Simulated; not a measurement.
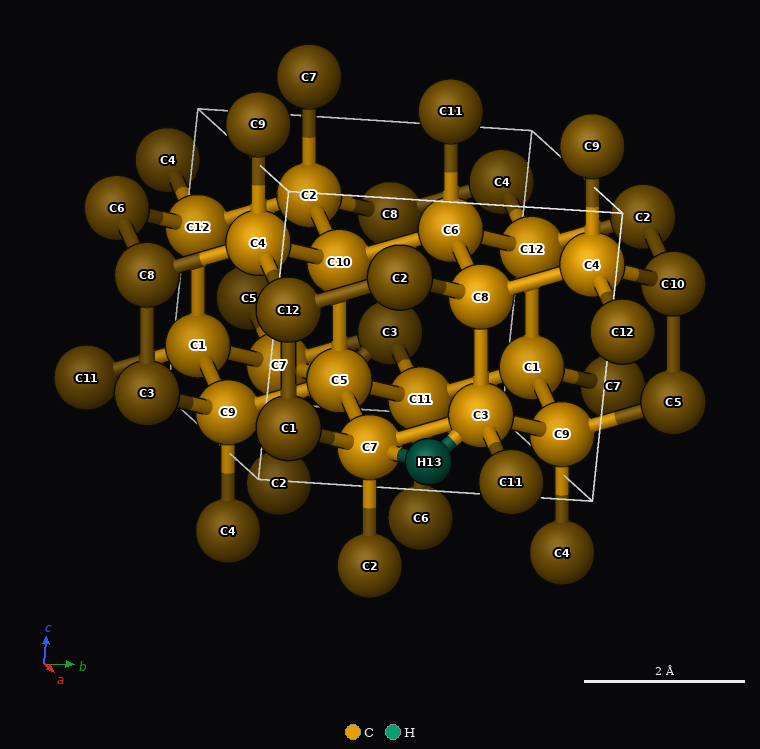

*The structure (ball-and-stick view of the cell of the calculation, seen slightly off an axis; neighbours outside the cell are drawn fainter; atoms are numbered from 1 in the order of the input).*

**Single-point calculation of C12H (charge +1)**

C12H (defect cell, 13 atoms in the cell, total charge +1), computed with DFT LDA, scalar-relativistic, plane waves, PAW, PAW set soft_1, no spin polarisation.

The structure derives from an entry of the Crystallography Open Database. Figures and captions count atoms from 1; the log counts them from 0 in places.

Input file
```yaml
crystal:
  lattice:
    - [1.765748987, -3.531497974, -1.765748987]
    - [3.531497974, -1.765748987, 1.765748987]
    - [-1.765748987, -3.531497974, 1.765748987]
  atoms:
    - { symbol: C, position: [0.25, 1.0, 0.25] }
    - { symbol: C, position: [0.0833333333, 0.3333333333, 0.75] }
    - { symbol: C, position: [0.9166666667, 0.6666666667, 0.25] }
    - { symbol: C, position: [0.75, 1.0, 0.75] }
    - { symbol: C, position: [0.5833333333, 0.3333333333, 0.25] }
    - { symbol: C, position: [0.4166666667, 0.6666666667, 0.75] }
    - { symbol: C, position: [0.9583333333, 0.3333333333, 0.125] }
    - { symbol: C, position: [0.7916666667, 0.6666666667, 0.625] }
    - { symbol: C, position: [0.625, 1.0, 0.125] }
    - { symbol: C, position: [0.4583333333, 0.3333333333, 0.625] }
    - { symbol: C, position: [0.2916666667, 0.6666666667, 0.125] }
    - { symbol: C, position: [0.125, 1.0, 0.625] }
    - { symbol: H, position: [1.0972222222, 0.4722222222, 0.125] }
total_charge: 1
basis:
  ecutwfc: 420
kpoints:
  mp_grid: { grid: [6, 6, 6] }
hamiltonian:
  xc: lda
  pseudopotentials: { kind: paw, paw: { folder: soft_1 } }
scf:
  occupations: { method: gaussian, width: 0.05 }
output:
  forces: true
  stress: true
  eigenvalues: true
  write_density: true
  write_potential: true
  elf: true
  volumetric_format: npy
```

Command:
```bash
dft run input.yaml --threads 4 --pin off --max-ram 8192MiB --backend cpu --events-out ev --progress --plain --runs-dir out
```

Log
```
Warning: [file] the record states the generating functional pbe (its physics header spells it `PBE`), which answers neither for hamiltonian.xc's functional nor for the lda family's — results may be inconsistent (PPs are generated against a specific XC)
Warning: [file] the record states the generating functional pbe (its physics header spells it `PBE`), which answers neither for hamiltonian.xc's functional nor for the lda family's — results may be inconsistent (PPs are generated against a specific XC)
Engine: dft, x86_64-unknown-linux-gnu
Pseudopotentials: kind: paw
Pseudopotential: C, paw, valence charge 4, recommended cutoff 420 eV (normal), [file]
Pseudopotential: H, paw, valence charge 1, recommended cutoff 420 eV (normal), [file]
Functional definition: SPW92
  exchange = slater_x
  correlation = pw_c
Crystal: 13 atoms, lattice volume = 66.064 Å³
Basis set: ecut = 420 eV, 1273 PW (Γ)
Bands: 37, of which v1, the nominal top of the filled ones, is band 24 counted from 1 (23 counted from 0)
Symmetry: 1 space group operations
Space group: P1 (ITA 1), of the structure as read, at distance tolerance 4.0e-5 Å
k-points: 112 of 216 (time reversal used)
Non-local potential: C, projectors of the file, l = 0: 2, l = 1: 2, l = 2: 1
Non-local potential: H, projectors of the file, l = 0: 2, l = 1: 1
PAW form: soft (Blöchl's): semilocal exchange-correlation on the pseudo side does not see the compensation charge
PAW frozen core: C, regenerated for the run's functional, and the local potential with it (the file was generated under x = pbe(κ = 0.804, μ = 0.2195149727645171), c = pbe(β = 0.06672455060314922))
PAW one-centre angular grid: C, 110 points (default); XC on 64 Gauss nodes
PAW one-centre angular grid: H, 110 points (default); XC on 64 Gauss nodes
Initial density: superposition of atomic densities (chi_scale 0.1, normalization cell, long waves kept (reshape's long-wave potential 0.03 eV rms))
Initial wavefunctions: pseudopotential atomic-orbital guess
Functional: x = slater, c = lda
SCF iter   1: F=—  HF=-2945.293746 eV  |F-HF|=—  |Δ(HF+E_count)|=         —  Δρ=1.59e-1  dr2=1.18e1  ethr=3.10e-3  ⟨swp⟩=5.9  Hψ=19189  notcnv=0  defer=142
preconditioner: auto → none  [insulator: Δε(μ)=4.284 eV  Ē_g=17.690 eV  σ=0.050 eV  W_gap=1.00  n_scr=16 (ndim 8)  ℏωp=31.7 eV  f_vac=0.000  D(μ)=0.00/eV (n_scr^D=0)  ε∞_Penn≈4.2]
SCF iter   2: F=—  HF=-2940.642122 eV  |F-HF|=—  |Δ(HF+E_count)|=    4.65e0  Δρ=6.01e-2  dr2=1.49e0  ethr=3.10e-3  ⟨swp⟩=3.0  Hψ=9039  notcnv=0  defer=789
SCF iter   3: F=—  HF=-2940.091614 eV  |F-HF|=—  |Δ(HF+E_count)|=   5.51e-1  Δρ=1.14e-2  dr2=8.20e-2  ethr=3.10e-3  ⟨swp⟩=2.1  Hψ=6704  notcnv=0  defer=789
SCF iter   4: F=—  HF=-2940.067184 eV  |F-HF|=—  |Δ(HF+E_count)|=   2.44e-2  Δρ=4.06e-3  dr2=4.52e-3  ethr=1.71e-4  ⟨swp⟩=2.8  Hψ=6860  notcnv=0  defer=788
SCF iter   5: F=—  HF=-2940.066741 eV  |F-HF|=—  |Δ(HF+E_count)|=   4.44e-4  Δρ=8.00e-4  dr2=3.67e-4  ethr=9.41e-6  ⟨swp⟩=2.3  Hψ=6203  notcnv=0  defer=788
SCF iter   6: F=—  HF=-2940.066649 eV  |F-HF|=—  |Δ(HF+E_count)|=   9.11e-5  Δρ=1.00e-4  dr2=2.84e-6  ethr=7.64e-7  ⟨swp⟩=2.0  Hψ=5500  notcnv=0  defer=788
SCF iter   7: F=—  HF=-2940.066648 eV  |F-HF|=—  |Δ(HF+E_count)|=   1.79e-6  Δρ=4.23e-5  dr2=4.36e-7  ethr=5.91e-9  ⟨swp⟩=2.0  Hψ=6345  notcnv=0  defer=788
SCF iter   8: F=—  HF=-2940.066648 eV  |F-HF|=—  |Δ(HF+E_count)|=   1.17e-7  Δρ=1.39e-5  dr2=1.17e-7  ethr=2.08e-10  ⟨swp⟩=17.2  Hψ=33134  notcnv=0
SCF iter   9: F=-2940.066648 eV  HF=-2940.066648 eV  |F-HF|=6.53e-9  |Δ(HF+E_count)|=   2.00e-8  Δρ=3.55e-6  dr2=8.80e-9  ethr=2.08e-10  ⟨swp⟩=9.0  Hψ=21796  notcnv=0
SCF 1 converged in 9 iterations: F = -2940.066648 eV  dr2 = 8.80e-9
  greatest PAW one-centre occupation: 0.667 electrons in one spin orbital (limit 2), on the C atom at site 2 (counted from 0), in its partial waves of l = 0
```

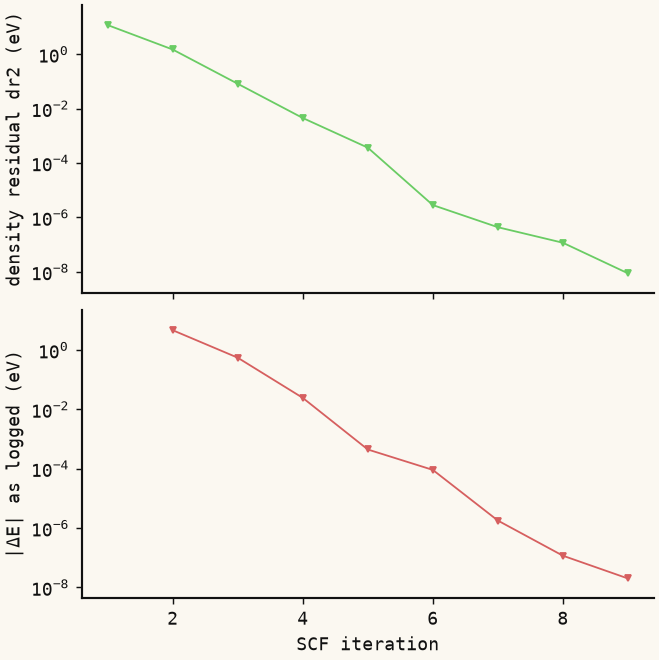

*Convergence of the self-consistent field: density residual dr2 and size of the energy change against the SCF iteration.*

The residual falls at every step.

```
SCF converged after 9 iterations
Free energy (F): -2940.066648 eV
Harris-Foulkes:  -2940.066648 eV  (|F-HF|=6.53e-9)
Internal energy: -2940.066648 eV  (E = F + TS)
E sigma→0 (E₀):  -2940.066648 eV
Fermi energy:    15.538083 eV
--- Per-component energies (eV) ---
  E_band       = 210.805970
  E_kinetic    = 1092.299970
  E_local      = -672.444127  (includes V_loc(G=0)·N_el)
  E_nonlocal   = 287.309209
  E_hartree    = 157.537210
  E_xc         = -571.301850
  E_vxc        = -707.676392  (∫ρ·V_xc dr)
  E_paw        = -1110.952753  (= ΣΔE_a)
  E_vpaw       = -103.755875  (= ΣTr[D̂ρ^β])
  E_aug_tail   = -0.001208  (compensation charges beyond the density's cutoff)
  E_ewald      = -2123.267089
  E_core_change = 0.753990  (= ΣΔE_core)
  E_smearing   = -0.000000  (= −TS)
  E_closure    = -0.000000  (closes the sum)
  E_deformation_potential = 22.691671  (in the stress; not in F)
  Σ components = -2940.066648   (vs F -2940.066648, Δ=0.00e0)
--- Forces (eV/Å), atoms counted from 1 ---
  atom   1  C     -0.81796797    -0.49822394     0.15534089
  atom   2  C      0.41790003     0.63107458    -0.51460531
  atom   3  C      3.02963947    -3.37499175    15.24141534
  atom   4  C      0.36530407     0.25665244    -0.30869358
  atom   5  C     -0.26242345    -0.60933860     0.74983026
  atom   6  C      0.36001005     0.39003595    -0.23415922
  atom   7  C     -5.88423621     6.24094800    -1.82278660
  atom   8  C     -0.69132023    -0.33805124     0.01593311
  atom   9  C      0.29097346     0.55663523    -0.92912760
  atom  10  C     -0.06216555    -0.19856011    -0.03808229
  atom  11  C      2.03771895    -1.53429492    -0.73896662
  atom  12  C     -0.26242536    -0.16634091     0.30908782
  atom  13  H      1.47901456    -1.35552619   -11.88519833
  max |Σ_I F_I| component: 2.18e-5 eV/Å
--- Stress (GPa, compression-positive) ---
       30.910741     -11.379936       5.975646
      -11.379936      30.966725      -5.517395
        5.975645      -5.517396      45.577559
  P = ⅓ Tr σ = 35.8183 GPa (358.183 kbar)
--- Band table (eV; the first three rows and the last of 112) ---
  k-point 0: bands = ["-9.1682", "-4.3526", "-1.2749", "-0.5737", "-0.1559", "0.0388", "0.1321", "1.1750", "2.0514", "2.2831", "2.9675", "3.7337", "4.1179", "5.5733", "5.9619", "7.5198", "7.7012", "8.5646", "9.1311", "10.4567", "10.7428", "13.5371", "13.7579", "13.8541", "18.3663", "19.1110", "19.1898", "19.8250", "20.4362", "21.6277", "22.1617", "22.4593", "22.5959", "22.9683", "23.7374", "24.1962", "25.9717"]
  k-point 1: bands = ["-9.0403", "-4.6484", "-2.1335", "-0.5618", "-0.1147", "0.0098", "0.9854", "1.8236", "2.2080", "2.2849", "2.5342", "3.9707", "4.6600", "5.2912", "5.3765", "7.8470", "8.2858", "8.4948", "8.6386", "10.5557", "10.8433", "12.4697", "13.3532", "13.4813", "18.6801", "19.4792", "19.8463", "20.4529", "20.9858", "21.1119", "21.3264", "21.9045", "22.2795", "22.9013", "25.2536", "25.4187", "25.7749"]
  k-point 2: bands = ["-8.7255", "-5.3734", "-2.6761", "-0.5924", "-0.1118", "0.0097", "1.0937", "1.8923", "2.5682", "2.8655", "3.5521", "4.1145", "4.2864", "5.5826", "6.0227", "7.3733", "7.7734", "8.7059", "9.0170", "9.9811", "10.8341", "11.1329", "12.7674", "12.8338", "19.0308", "19.7931", "20.3090", "20.4982", "21.0649", "22.0181", "22.1428", "22.3479", "22.6408", "22.7406", "23.8928", "24.0764", "26.0600"]
  k-point 111: bands = ["-7.9600", "-5.0786", "-3.5256", "-2.8128", "-2.0930", "-0.1767", "0.5418", "1.0912", "3.8370", "4.7687", "5.2029", "6.1338", "6.5007", "6.5647", "7.2291", "7.2870", "8.5327", "8.8764", "9.4471", "10.0234", "10.3635", "10.3828", "10.9119", "10.9433", "17.4175", "18.5962", "19.5231", "19.7795", "21.0746", "21.5489", "21.7585", "22.2446", "23.0237", "23.1453", "23.7265", "24.4483", "24.7247"]
```

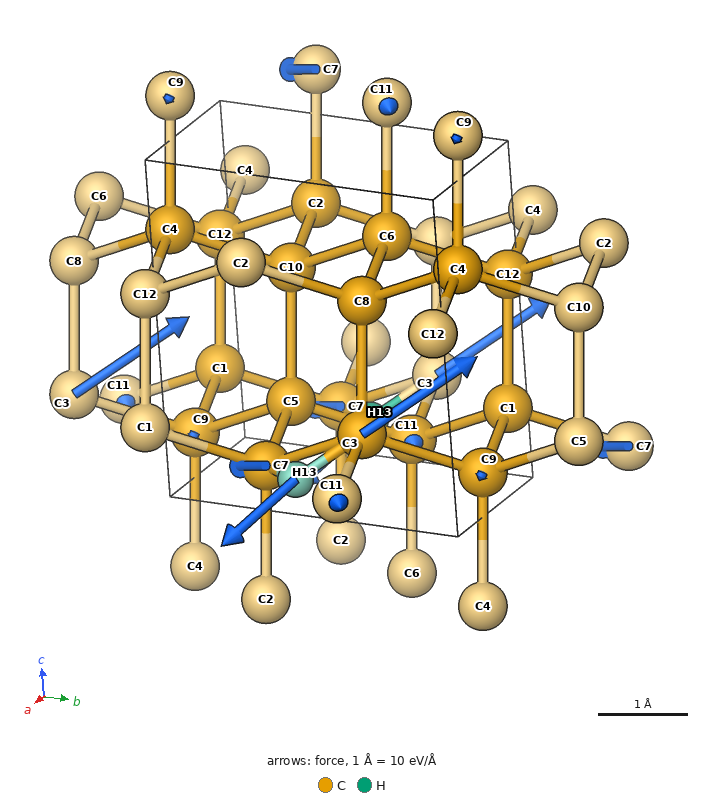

*Forces on the atoms as blue arrows (ball-and-stick view of the cell of the calculation, seen slightly off an axis; neighbours outside the cell are drawn fainter; atoms are numbered from 1 in the order of the input); the smallest are left out.*

The largest act on C3 (15.90 eV/Å); H13 (12.05 eV/Å); C7 (8.77 eV/Å). The geometry is not a stationary point of this energy.

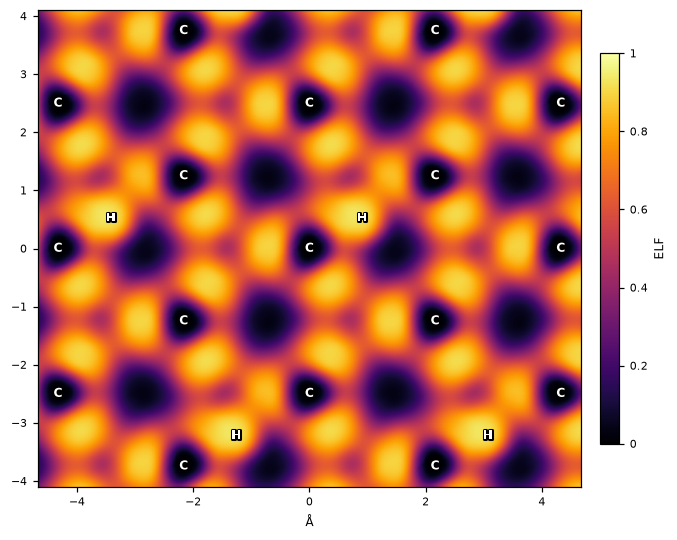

*Electron localisation function on the (001) plane of the calculation cell.*

The plotted fields are those of the smooth pseudo-waves, so they aren't physical inside the PAW spheres.

Summary

```json
{"quantity": "outcome", "value": "converged"}
{"quantity": "electrons treated", "value": "48"}
{"quantity": "free energy", "value": "−2940.0666 eV"}
{"quantity": "Fermi energy", "value": "15.538 eV"}
{"quantity": "gap on the k-point mesh", "value": "3.37 eV"}
{"quantity": "pressure", "value": "35.82 GPa"}
{"quantity": "largest force (length of the vector)", "value": "15.902 eV/Å"}
{"quantity": "hardware", "value": "4 threads of AMD EPYC (Zen 5), 32 GiB of memory available, shared host"}
{"quantity": "wall time", "value": "3.6 s (CPU time 14 s)"}
{"quantity": "peak memory", "value": "0.54 GiB"}
```

The program warns: the PAW datasets were made with another functional.
